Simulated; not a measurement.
Geometry relaxation of Mg2Si (part 2 of 2)

The same run, continued: Mg2Si (slab, 24 atoms in the cell); DFT PBE+D3(BJ), scalar-relativistic, plane waves, PAW, no spin polarisation; cutoff 420 eV, 2×2×1 k-mesh, Gaussian smearing of 0.05 eV. The structure derives from an entry of the Crystallography Open Database. The input holds or restrains some coordinates. It belongs to a series of runs on one base structure; here: clean slab, lower planes held.

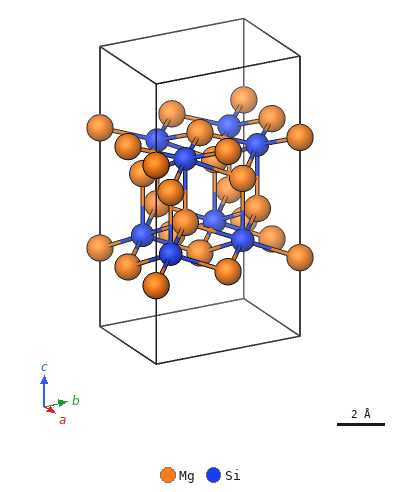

Fig. 1: The geometry at step 3 of the log (ball-and-stick view of the cell of the calculation, with the vacuum cut short, seen slightly off an axis).

## Output, continued
```
  k-point 0: bands = ["-76.2945", "-76.2945", "-76.2945", "-76.2945", "-76.1060", "-76.1060", "-76.1060", "-76.1060", "-75.7254", "-75.7254", "-75.7254", "-75.7254", "-75.6623", "-75.6623", "-75.6623", "-75.6623", "-43.1118", "-43.1117", "-43.1117", "-43.1117", "-43.0164", "-43.0164", "-43.0164", "-43.0162", "-43.0162", "-43.0162", "-43.0161", "-43.0161", "-42.9266", "-42.9266", "-42.9266", "-42.9266", "-42.8273", "-42.8273", "-42.8273", "-42.8270", "-42.8270", "-42.8270", "-42.8268", "-42.8268", "-42.4808", "-42.4808", "-42.4808", "-42.4803", "-42.4803", "-42.4803", "-42.4801", "-42.4801", "-42.4788", "-42.4788", "-42.4788", "-42.4787", "-42.4163", "-42.4163", "-42.4163", "-42.4162", "-42.4162", "-42.4161", "-42.4161", "-42.4161", "-42.4153", "-42.4150", "-42.4150", "-42.4150", "-8.6968", "-7.9034", "-7.2928", "-7.2928", "-7.2928", "-6.9710", "-6.9710", "-6.9710", "-4.3456", "-4.3456", "-4.3456", "-4.0222", "-4.0222", "-4.0222", "-3.5127", "-1.7167", "-1.7167", "-1.7167", "-1.5167", "-1.5167", "-1.5167", "-1.5071", "-1.1935", "-1.1935", "-1.1935", "-0.8584", "-0.8584", "-0.8584", "-0.3006", "-0.3006", "0.0653", "0.0653", "0.7615", "0.7615", "0.7615", "1.0322", "1.1176", "1.1176", "1.1176", "1.4029", "1.4029", "1.4029", "2.0035", "2.0280", "2.0280", "2.0280", "2.2593", "2.5537", "2.8980", "2.8980", "3.0803", "3.0803", "3.1232", "3.2504", "3.2504", "3.2504"]
  k-point 1: bands = ["-76.2945", "-76.2945", "-76.2945", "-76.2945", "-76.1060", "-76.1060", "-76.1060", "-76.1060", "-75.7254", "-75.7254", "-75.7254", "-75.7254", "-75.6623", "-75.6623", "-75.6623", "-75.6623", "-43.1118", "-43.1118", "-43.1117", "-43.1117", "-43.0164", "-43.0164", "-43.0163", "-43.0163", "-43.0162", "-43.0162", "-43.0161", "-43.0161", "-42.9266", "-42.9266", "-42.9266", "-42.9266", "-42.8272", "-42.8272", "-42.8271", "-42.8271", "-42.8271", "-42.8271", "-42.8269", "-42.8269", "-42.4807", "-42.4807", "-42.4805", "-42.4805", "-42.4804", "-42.4804", "-42.4802", "-42.4802", "-42.4788", "-42.4788", "-42.4787", "-42.4787", "-42.4162", "-42.4162", "-42.4162", "-42.4162", "-42.4162", "-42.4162", "-42.4162", "-42.4162", "-42.4151", "-42.4151", "-42.4150", "-42.4150", "-8.1981", "-8.1981", "-7.4738", "-7.4738", "-7.3847", "-7.3847", "-6.9376", "-6.9376", "-3.7066", "-3.7066", "-3.6049", "-3.6049", "-3.0326", "-3.0326", "-2.8191", "-2.8191", "-2.7833", "-2.7833", "-2.3536", "-2.3536", "-2.2046", "-2.2046", "-1.7901", "-1.7901", "-1.0682", "-1.0682", "-0.8900", "-0.8900", "-0.6398", "-0.6398", "-0.4552", "-0.4552", "1.1949", "1.1949", "1.2322", "1.2322", "1.5579", "1.5579", "1.6029", "1.6029", "1.9328", "1.9328", "2.4403", "2.4403", "3.0877", "3.0877", "3.2551", "3.2551", "3.2913", "3.2913", "3.4328", "3.4328", "3.6542", "3.6542", "3.7250", "3.7250"]
--- Relaxed structure (4 steps of the walk, 4 accepted, 0 SCFs on fresh bases) ---
  F+E_penalty+E_count = -35870.17247338 eV   max|allowed force component| = 1.751e-2 eV/Å
  atoms:
    - { symbol: Mg, position: [0.5, 0.5, 0.3732535142000001] }
    - { symbol: Mg, position: [0.49999999999999994, -4.0389678347315804e-28, 0.3732535142000001] }
    - { symbol: Mg, position: [5.551115123125783e-17, 0.5000000000000001, 0.3732535142000001] }
    - { symbol: Mg, position: [0.0, 0.0, 0.3732535142000001] }
    - { symbol: Si, position: [0.33333333333333337, 0.16666666666666666, 0.4155023428] }
    - { symbol: Si, position: [0.3333333333333335, 0.6666666666666667, 0.4155023428] }
    - { symbol: Si, position: [0.8333333333333333, 0.16666666666666666, 0.4155023428] }
    - { symbol: Si, position: [0.8333333333333333, 0.6666666666666667, 0.4155023428] }
    - { symbol: Mg, position: [0.6666666666666666, 0.33333333333333337, 0.45775117140000005] }
    - { symbol: Mg, position: [0.6666666666666667, 0.8333333333333334, 0.45775117140000005] }
    - { symbol: Mg, position: [0.1666666666666667, 0.3333333333333334, 0.45775117140000005] }
    - { symbol: Mg, position: [0.16666666666666674, 0.8333333333333334, 0.45775117140000005] }
    - { symbol: Mg, position: [0.8333333333333333, 0.6666666666666667, 0.5415162962488762] }
    - { symbol: Mg, position: [0.8333333333333333, 0.16666666666666666, 0.5415162962488762] }
    - { symbol: Mg, position: [0.3333333333333335, 0.6666666666666667, 0.5415162962488762] }
    - { symbol: Mg, position: [0.33333333333333337, 0.16666666666666666, 0.5415162962488762] }
    - { symbol: Si, position: [0.6666666666666666, 0.33333333333333337, 0.5876191913027153] }
    - { symbol: Si, position: [0.6666666666666667, 0.8333333333333334, 0.5876191913027153] }
    - { symbol: Si, position: [0.1666666666666667, 0.3333333333333334, 0.5876191913027153] }
    - { symbol: Si, position: [0.16666666666666674, 0.8333333333333334, 0.5876191913027153] }
    - { symbol: Mg, position: [5.551115123125783e-17, 0.5000000000000001, 0.6190123231676287] }
    - { symbol: Mg, position: [-6.914359983840591e-19, 2.5981462821102285e-30, 0.6190123231676287] }
    - { symbol: Mg, position: [0.5, 0.5, 0.6190123231676287] }
    - { symbol: Mg, position: [0.49999999999999994, -4.0389678347315804e-28, 0.6190123231676287] }
```

## Trajectory as extended XYZ (Å, eV, eV/Å), 4 frames, from step=1 to step=4
```
24
Lattice="8.8723 0.0000 0.0000 -4.4362 7.6836 0.0000 0.0000 0.0000 21.4332" Properties=species:S:1:pos:R:3:forces:R:3 step=1 energy=-35869.94200
Mg    2.2181    3.8418    8.0000    0.0000   0.0000   0.5214
Mg    4.4362    0.0000    8.0000    0.0000   0.0000   0.5214
Mg   -2.2181    3.8418    8.0000    0.0000   0.0000   0.5214
Mg    0.0000    0.0000    8.0000    0.0000   0.0000   0.5214
Si    2.2181    1.2806    8.9055    0.0000   0.0000  -0.5321
Si    0.0000    5.1224    8.9055    0.0000   0.0000  -0.5321
Si    6.6542    1.2806    8.9055    0.0000   0.0000  -0.5321
Si    4.4362    5.1224    8.9055    0.0000   0.0000  -0.5321
Mg    4.4362    2.5612    9.8111    0.0000   0.0000  -0.0718
Mg    2.2181    6.4030    9.8111    0.0000   0.0000  -0.0718
Mg    0.0000    2.5612    9.8111    0.0000   0.0000  -0.0718
Mg   -2.2181    6.4030    9.8111    0.0000   0.0000  -0.0718
Mg    4.4362    5.1224   11.6221    0.0000   0.0000   0.0716
Mg    6.6542    1.2806   11.6221    0.0000   0.0000   0.0716
Mg    0.0000    5.1224   11.6221    0.0000   0.0000   0.0716
Mg    2.2181    1.2806   11.6221    0.0000   0.0000   0.0716
Si    4.4362    2.5612   12.5276    0.0000   0.0000   0.5325
Si    2.2181    6.4030   12.5276    0.0000   0.0000   0.5325
Si    0.0000    2.5612   12.5276    0.0000   0.0000   0.5325
Si   -2.2181    6.4030   12.5276    0.0000   0.0000   0.5325
Mg   -2.2181    3.8418   13.4332    0.0000   0.0000  -0.5214
Mg    0.0000    0.0000   13.4332    0.0000   0.0000  -0.5214
Mg    2.2181    3.8418   13.4332    0.0000   0.0000  -0.5214
Mg    4.4362    0.0000   13.4332    0.0000   0.0000  -0.5214
24
Lattice="8.8723 0.0000 0.0000 -4.4362 7.6836 0.0000 0.0000 0.0000 21.4332" Properties=species:S:1:pos:R:3:forces:R:3 step=2 energy=-35870.14689
Mg    2.2181    3.8418    8.0000    0.0000   0.0000   0.5138
Mg    4.4362    0.0000    8.0000    0.0000   0.0000   0.5138
Mg   -2.2181    3.8418    8.0000    0.0000   0.0000   0.5138
Mg    0.0000    0.0000    8.0000    0.0000   0.0000   0.5138
Si    2.2181    1.2806    8.9055    0.0000   0.0000  -0.4643
Si    0.0000    5.1224    8.9055    0.0000   0.0000  -0.4643
Si    6.6542    1.2806    8.9055    0.0000   0.0000  -0.4643
Si    4.4362    5.1224    8.9055    0.0000   0.0000  -0.4643
Mg    4.4362    2.5612    9.8111    0.0000   0.0000   0.0312
Mg    2.2181    6.4030    9.8111    0.0000   0.0000   0.0312
Mg    0.0000    2.5612    9.8111    0.0000   0.0000   0.0312
Mg   -2.2181    6.4030    9.8111    0.0000   0.0000   0.0312
Mg    4.4362    5.1224   11.6415    0.0000   0.0000  -0.2466
Mg    6.6542    1.2806   11.6415    0.0000   0.0000  -0.2466
Mg    0.0000    5.1224   11.6415    0.0000   0.0000  -0.2466
Mg    2.2181    1.2806   11.6415    0.0000   0.0000  -0.2466
Si    4.4362    2.5612   12.5861    0.0000   0.0000   0.0390
Si    2.2181    6.4030   12.5861    0.0000   0.0000   0.0390
Si    0.0000    2.5612   12.5861    0.0000   0.0000   0.0390
Si   -2.2181    6.4030   12.5861    0.0000   0.0000   0.0390
Mg   -2.2181    3.8418   13.2382    0.0000   0.0000   0.1267
Mg    0.0000    0.0000   13.2382    0.0000   0.0000   0.1267
Mg    2.2181    3.8418   13.2382    0.0000   0.0000   0.1267
Mg    4.4362    0.0000   13.2382    0.0000   0.0000   0.1267
24
Lattice="8.8723 0.0000 0.0000 -4.4362 7.6836 0.0000 0.0000 0.0000 21.4332" Properties=species:S:1:pos:R:3:forces:R:3 step=3 energy=-35870.17247
Mg    2.2181    3.8418    8.0000    0.0000   0.0000   0.5087
Mg    4.4362    0.0000    8.0000    0.0000   0.0000   0.5087
Mg   -2.2181    3.8418    8.0000    0.0000   0.0000   0.5087
Mg    0.0000    0.0000    8.0000    0.0000   0.0000   0.5087
Si    2.2181    1.2806    8.9055    0.0000   0.0000  -0.5521
Si    0.0000    5.1224    8.9055    0.0000   0.0000  -0.5521
Si    6.6542    1.2806    8.9055    0.0000   0.0000  -0.5521
Si    4.4362    5.1224    8.9055    0.0000   0.0000  -0.5521
Mg    4.4362    2.5612    9.8111    0.0000   0.0000   0.0516
Mg    2.2181    6.4030    9.8111    0.0000   0.0000   0.0516
Mg    0.0000    2.5612    9.8111    0.0000   0.0000   0.0516
Mg   -2.2181    6.4030    9.8111    0.0000   0.0000   0.0516
Mg    4.4362    5.1224   11.6064    0.0000   0.0000   0.0017
Mg    6.6542    1.2806   11.6064    0.0000   0.0000   0.0017
Mg    0.0000    5.1224   11.6064    0.0000   0.0000   0.0017
Mg    2.2181    1.2806   11.6064    0.0000   0.0000   0.0017
Si    4.4362    2.5612   12.5945    0.0000   0.0000  -0.0173
Si    2.2181    6.4030   12.5945    0.0000   0.0000  -0.0173
Si    0.0000    2.5612   12.5945    0.0000   0.0000  -0.0173
Si   -2.2181    6.4030   12.5945    0.0000   0.0000  -0.0173
Mg   -2.2181    3.8418   13.2674    0.0000   0.0000   0.0074
Mg    0.0000    0.0000   13.2674    0.0000   0.0000   0.0074
Mg    2.2181    3.8418   13.2674    0.0000   0.0000   0.0074
Mg    4.4362    0.0000   13.2674    0.0000   0.0000   0.0074
24
Lattice="8.8723 0.0000 0.0000 -4.4362 7.6836 0.0000 0.0000 0.0000 21.4332" Properties=species:S:1:pos:R:3:forces:R:3 step=4 energy=-35870.17247
Mg    2.2181    3.8418    8.0000    0.0000   0.0000   0.5087
Mg    4.4362    0.0000    8.0000    0.0000   0.0000   0.5087
Mg   -2.2181    3.8418    8.0000    0.0000   0.0000   0.5087
Mg    0.0000    0.0000    8.0000    0.0000   0.0000   0.5087
Si    2.2181    1.2806    8.9055    0.0000   0.0000  -0.5518
Si    0.0000    5.1224    8.9055    0.0000   0.0000  -0.5518
Si    6.6542    1.2806    8.9055    0.0000   0.0000  -0.5518
Si    4.4362    5.1224    8.9055    0.0000   0.0000  -0.5518
Mg    4.4362    2.5612    9.8111    0.0000   0.0000   0.0517
Mg    2.2181    6.4030    9.8111    0.0000   0.0000   0.0517
Mg    0.0000    2.5612    9.8111    0.0000   0.0000   0.0517
Mg   -2.2181    6.4030    9.8111    0.0000   0.0000   0.0517
Mg    4.4362    5.1224   11.6064    0.0000   0.0000   0.0016
Mg    6.6542    1.2806   11.6064    0.0000   0.0000   0.0016
Mg    0.0000    5.1224   11.6064    0.0000   0.0000   0.0016
Mg    2.2181    1.2806   11.6064    0.0000   0.0000   0.0016
Si    4.4362    2.5612   12.5945    0.0000   0.0000  -0.0175
Si    2.2181    6.4030   12.5945    0.0000   0.0000  -0.0175
Si    0.0000    2.5612   12.5945    0.0000   0.0000  -0.0175
Si   -2.2181    6.4030   12.5945    0.0000   0.0000  -0.0175
Mg   -2.2181    3.8418   13.2674    0.0000   0.0000   0.0074
Mg    0.0000    0.0000   13.2674    0.0000   0.0000   0.0074
Mg    2.2181    3.8418   13.2674    0.0000   0.0000   0.0074
Mg    4.4362    0.0000   13.2674    0.0000   0.0000   0.0074
```

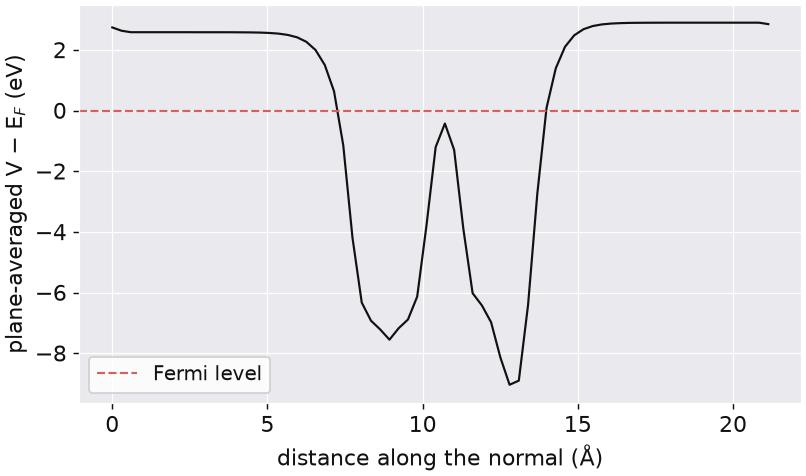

Fig. 2: Plane average of the electrostatic potential energy of an electron across the cell, from the Fermi level. The vacuum level lies 2.90 eV above the Fermi level on the upper side and 2.58 eV on the lower.

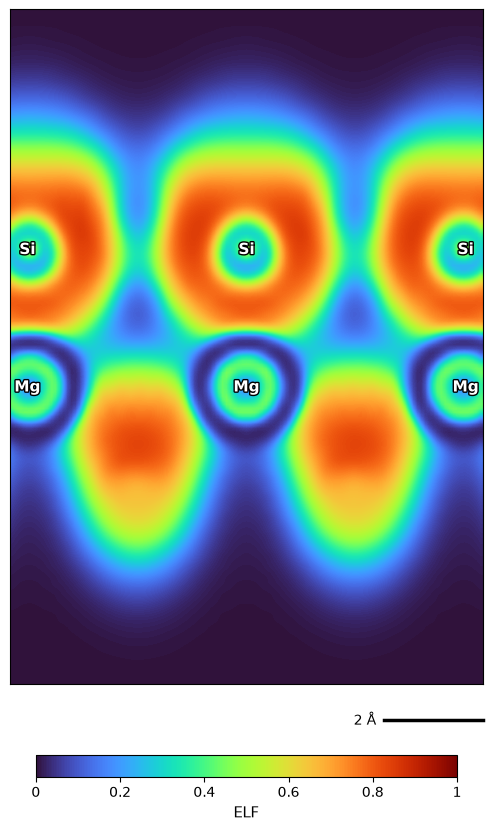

Fig. 3: ELF on the (100) plane of the calculation cell, a cut from vacuum to vacuum. Atoms in the plane: Mg and Si. The plotted fields are those of the smooth pseudo-waves, so they aren't physical inside the PAW spheres.

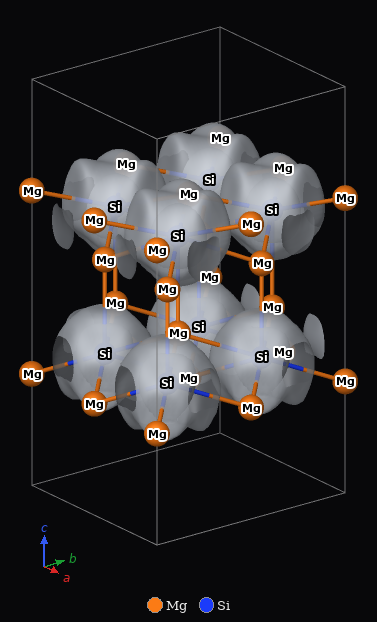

Fig. 4: Isosurface of the electron localisation function at 0.75 (grey), seen slightly off an axis. Only the valence region is drawn (cores and ρ < 0.01 e/Å³ removed). Sticks mark near contacts. Along the contacts the grid gives the following. Mg–Si (2.65 Å): the ELF is about 0.85 at the midpoint. Mg–Si (2.70 Å): the ELF is about 0.75 at the midpoint.

This output came from the following input.

## The input
```yaml
crystal:
  lattice:
    - [8.8723031061, 0.0, 0.0]
    - [-4.4361515531, 7.68363988, 0.0]
    - [0.0, 0.0, 21.4331538633]
  atoms:
    - { symbol: Mg, position: [0.5, 0.5, 0.3732535142] }
    - { symbol: Mg, position: [0.5, 0.0, 0.3732535142] }
    - { symbol: Mg, position: [0.0, 0.5, 0.3732535142] }
    - { symbol: Mg, position: [0.0, 0.0, 0.3732535142] }
    - { symbol: Si, position: [0.3333333333, 0.1666666667, 0.4155023428] }
    - { symbol: Si, position: [0.3333333333, 0.6666666667, 0.4155023428] }
    - { symbol: Si, position: [0.8333333333, 0.1666666667, 0.4155023428] }
    - { symbol: Si, position: [0.8333333333, 0.6666666667, 0.4155023428] }
    - { symbol: Mg, position: [0.6666666667, 0.3333333333, 0.4577511714] }
    - { symbol: Mg, position: [0.6666666667, 0.8333333333, 0.4577511714] }
    - { symbol: Mg, position: [0.1666666667, 0.3333333333, 0.4577511714] }
    - { symbol: Mg, position: [0.1666666667, 0.8333333333, 0.4577511714] }
    - { symbol: Mg, position: [0.8333333333, 0.6666666667, 0.5422488286] }
    - { symbol: Mg, position: [0.8333333333, 0.1666666667, 0.5422488286] }
    - { symbol: Mg, position: [0.3333333333, 0.6666666667, 0.5422488286] }
    - { symbol: Mg, position: [0.3333333333, 0.1666666667, 0.5422488286] }
    - { symbol: Si, position: [0.6666666667, 0.3333333333, 0.5844976572] }
    - { symbol: Si, position: [0.6666666667, 0.8333333333, 0.5844976572] }
    - { symbol: Si, position: [0.1666666667, 0.3333333333, 0.5844976572] }
    - { symbol: Si, position: [0.1666666667, 0.8333333333, 0.5844976572] }
    - { symbol: Mg, position: [0.0, 0.5, 0.6267464858] }
    - { symbol: Mg, position: [0.0, 0.0, 0.6267464858] }
    - { symbol: Mg, position: [0.5, 0.5, 0.6267464858] }
    - { symbol: Mg, position: [0.5, 0.0, 0.6267464858] }
basis:
  ecutwfc: 420
kpoints:
  mp_grid: { grid: [2, 2, 1] }
hamiltonian:
  xc: pbe
  dispersion: d3bj
scf:
  occupations: { method: gaussian, width: 0.05 }
output:
  forces: true
  eigenvalues: true
  write_density: true
  write_potential: true
  elf: true
  volumetric_format: npy
relax:
  adjacent_minimum: "off"
  f_tol: 0.03
  max_steps: 70
  constraints: [{ sites: [0, 1, 2, 3, 4, 5, 6, 7, 8, 9, 10, 11] }]
efield:
  axis: 3
  dipole_correction: true
  ramp_width: 0.04
```

Command:
```bash
dft run input.yaml --threads 4 --pin off --max-ram 12288MiB --backend cpu --events-out ev --progress --plain --runs-dir out
```

## Results in brief

| quantity | value |
| --- | --- |
| outcome | converged under the restraints of the input |
| electrons treated | 192 |
| free energy | −35870.1725 eV |
| vacuum level above the Fermi level, top face | 2.90 eV |
| vacuum level above the Fermi level, bottom face | 2.58 eV |
| Fermi energy | 0.413 eV |
| gap on the k-point mesh | 0.70 eV |
| final volume | 1461.13 Å³ |
| vacuum level above the Fermi level (upper face) | 2.90 eV |
| largest force (length of the vector) at the end, held atoms and coordinates included | 0.552 eV/Å |
| hardware | 4 threads of AMD EPYC (Zen 3), 16 GiB of memory available, shared host |
| wall time | 22 s (CPU time 82 s) |
| peak memory | 1.9 GiB |
